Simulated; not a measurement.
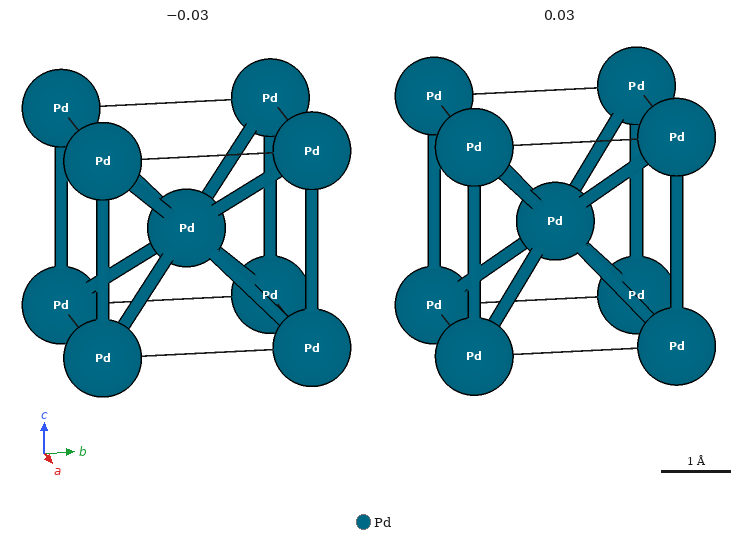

A crystal of Pd (set up in Im-3m), under uniaxial strain along c (a, b relaxed, atoms fixed by symmetry), with energies (extrapolated to zero smearing) counted from the relaxed crystal, which is the row at zero. The picture shows the first and the last member. Style: ball-and-stick. Shown: the cell of the calculation, slightly off an axis.

Computed with an electronic-structure code: DFT PBEsol, scalar-relativistic, plane waves, PAW. Set-up: plane-wave cutoff 420 eV; k-point mesh 14 × 14 × 14; occupations gaussian; smearing width 0.1 eV; no spin polarisation; force threshold 0.008 eV/Å.

```csv
strain,energy (meV/atom),a (Å),c (Å)
−0.03,−3.30,3.136,2.991
−0.02,−1.65,3.119,3.022
−0.01,−0.49,3.102,3.053
0.0,0.00,3.084,3.084
0.01,−0.64,3.066,3.114
0.02,?,?,?
0.03,−4.61,3.032,3.176
```

Question: One row is withheld. What does the calculation give there?

Answer: A parabola through three neighbouring rows (0.0, 0.01, 0.03) gives, with Lagrange weights, (−0.3333)(0.00) + (1.0000)(−0.64) + (0.3333)(−4.61) = −2.18 meV/atom. The calculation gives −2.38 meV/atom (a = 3.048 Å, c = 3.145 Å). The estimate is 0.20 meV/atom too high. Both neighbours of the unstrained cell lie lower, so it is unstable to this strain at this level. From the first member to the last: Pd–Pd 2.991 → 3.176 Å, Pd–Pd 2.675 → 2.668 Å.

The whole series:

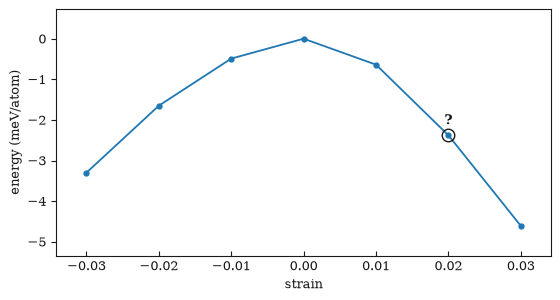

Wall time of the runs with 2 atoms in the input, where recorded: PBEsol single point, 5.9 s; PBEsol cell relaxation (6 runs), 66 to 84 s each. They ran on one thread (processor not recorded). Launch command: `dft run input.yaml --threads 1 --pin off --max-ram 1331MiB --backend cpu --events-out ev --progress --plain --runs-dir out`. This isn't a like-for-like benchmark. The program was a development build.
